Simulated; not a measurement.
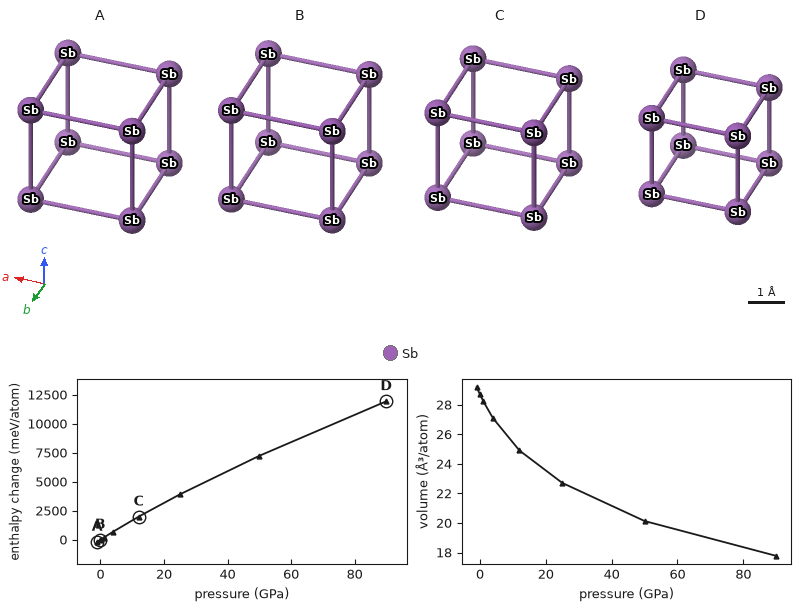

Members of a series of calculations on a crystal of Sb (set up in Pm-3m), marked on the first curve. A ball-and-stick model of the cell of the calculation, seen from a free direction.

Level of theory: DFT PBEsol, scalar-relativistic, plane waves, PAW. (plane-wave cutoff 420 eV; occupations gaussian; smearing width 0.1 eV; no spin polarisation) The k-mesh is chosen for each cell (14×14×14, 16×16×16).

### How does the crystal respond to pressure?

The structure is relaxed at several pressures. A (pressure −1.0 GPa): enthalpy change −181 meV/atom, volume 29.19 Å³ per atom. B (pressure 0.0 GPa): enthalpy change 0.0 meV/atom, volume 28.70 Å³ per atom. C (pressure 12.0 GPa): enthalpy change 1988 meV/atom, volume 24.91 Å³ per atom. D (pressure 90.0 GPa): enthalpy change 11940 meV/atom, volume 17.77 Å³ per atom. The rest compares A with D. The volume changes by −39.1 %, with a = b = c 3.079 → 2.610 Å (−15.2 %). Near-neighbour distances before and after: Sb–Sb 3.079 → 2.610 Å.

Timing: 8 of the runs behind this needed 3.8 to 11 s of wall time each (median 8.1 s), on one thread of Arm Neoverse V2 or Intel Xeon 6975P-C (Granite Rapids). For example: PBEsol cell relaxation, 3.8 s. The hosts were shared with other jobs. The program was a development build.
